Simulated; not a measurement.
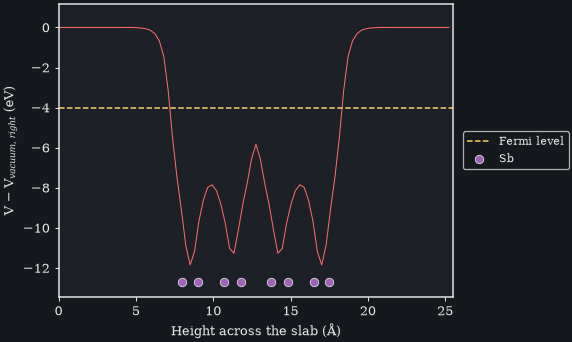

Plane-averaged electrostatic potential energy of an electron across the slab; circles at the bottom mark the heights of the atoms (positions after relaxation). System: a (100) slab cut from Sb (P6_3/mmc), 8 atoms in the cell. Level of theory: DFT PBEsol, scalar-relativistic, plane waves, PAW, no spin polarisation, 10×7×1 k mesh, Gaussian smearing of 0.1 eV.

The work function is 4.00 eV, the same on both faces. The two vacuum levels agree, so the slab has no net dipole along its normal. The outermost atoms are 9.5 Å apart, which leaves 16.0 Å of vacuum in a cell 25.5 Å high.

Time and hardware: the PBEsol relaxation behind this (8 atoms in its input) took 16 min (wall time) on one thread (processor not recorded). The program was a development build.
